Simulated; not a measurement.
System: zincblende MgS, space group F-43m (No. 216), 2 atoms in the primitive cell, relaxed with r2SCAN.

```cif
data_structure
_symmetry_space_group_name_H-M 'P 1'
_symmetry_Int_Tables_number 1
_cell_length_a 4.0035
_cell_length_b 4.0035
_cell_length_c 4.0035
_cell_angle_alpha 60.000
_cell_angle_beta 60.000
_cell_angle_gamma 60.000
_cell_volume 45.37
loop_
_atom_site_label
_atom_site_type_symbol
_atom_site_fract_x
_atom_site_fract_y
_atom_site_fract_z
_atom_site_occupancy
Mg1 Mg 0.00000 0.00000 0.00000 1
S1 S 0.75000 0.75000 0.75000 1
```

PBE, built-in PAW set, no spin polarisation, no spin-orbit coupling, 8×8×8 k mesh, 420 eV cutoff, Fermi-Dirac smearing of 0.02 eV.

What does the calculation give for the electronic structure? The path is Γ–X–U|K–Γ–L–W–X.

The material is gapped. The gap along this path is 3.47 eV and direct: both edges lie at Γ. Three bands meet at the valence-band top at Γ: it is triply degenerate (spin aside). The top valence band spans 1.3 eV and the lowest conduction band 2.9 eV. The direct gaps are 4.91 eV at X, 5.44 eV at L and 6.85 eV at W.

LDA, GGA and most meta-GGA functionals understate gaps. The usual form of MgS is rocksalt.

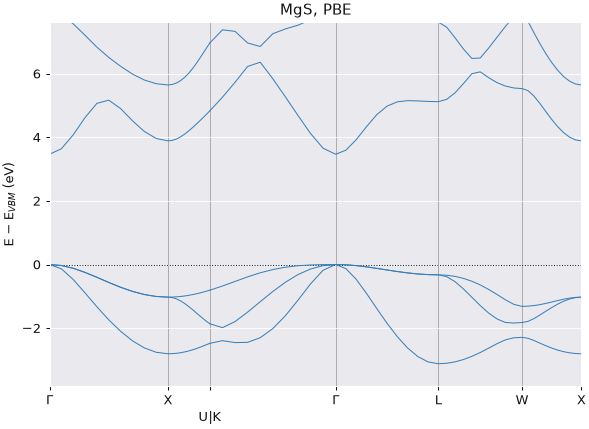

Band structure. Energies are counted from the top of the valence band.

The PBE band structure behind this (2 atoms in its input) needed 1.3 s of wall time on 2 threads of Arm Neoverse V2, with a peak memory of 0.28 GiB. Launch command: `dft run input.yaml --threads 2 --pin off --max-ram 2211MiB --backend cpu --events-out ev --progress --plain --runs-dir out`. The host was shared with other jobs. The program was a development build.
